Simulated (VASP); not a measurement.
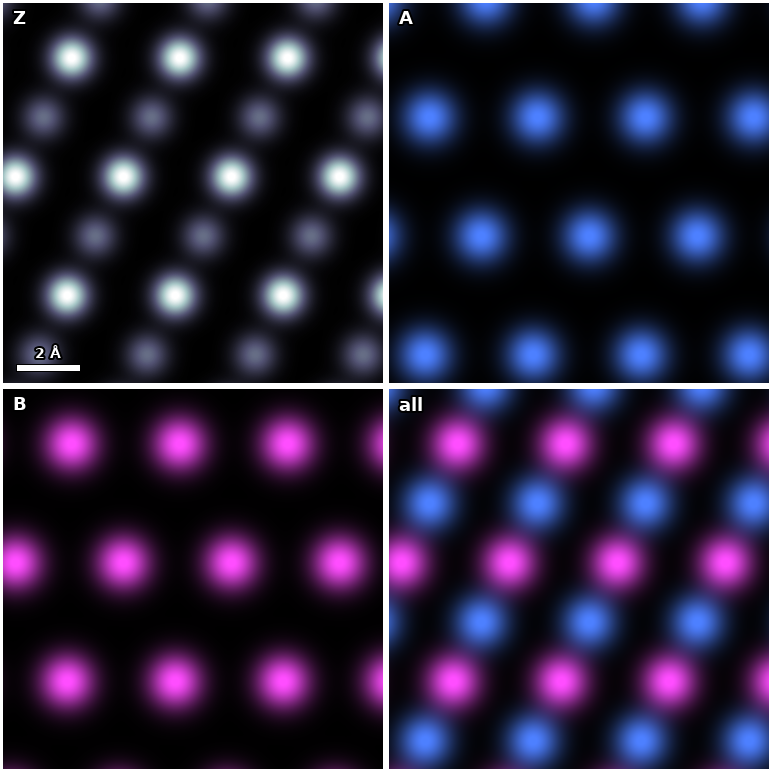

BiTe (R-3m, No. 166) along [100]. Panel Z: The image is simulated as a sum over atoms of Z^1.7, blurred by a 1.10 Å probe (no channelling). The probe carries 15 % of its weight in a tail 2.5 times as wide. The other panels are simulated element maps (the number of atoms of one element along the beam, blurred by 1.4 Å; each on its own scale, no channelling); the last overlays them. Structure used: the geometry relaxed with VASP, VASP Kohn-Sham DFT of a periodic cell, PBEsol, VASP PAW PBE potentials, recommended.

```
CELL_PARAMETERS angstrom
4.80533 0.00000 0.00000
-2.40266 4.16154 0.00000
0.00000 0.00000 9.54028
ATOMIC_POSITIONS crystal
Bi 0.33333 0.66667 0.16667
Te 0.00000 0.00000 0.00000
Bi 0.00000 0.00000 0.50000
Te 0.66667 0.33333 0.33333
Bi 0.66667 0.33333 0.83333
Te 0.33333 0.66667 0.66667
```

Question: Which element does each lettered map show?

Answer: A: Te, B: Bi. The projected cell (3.47 × 4.16 Å, 114°) holds 2 columns: 1 of Bi and 1 of Te. No column is shared by two of the mapped elements.

Run time: the PBEsol cell relaxation behind this (2 atoms in its input) needed 2.1 min on one MPI rank of Intel Xeon Platinum 8488C (Sapphire Rapids). Command: `mpirun -np 1 vasp_std > vasp.out`. The host was shared, so the time is rough.
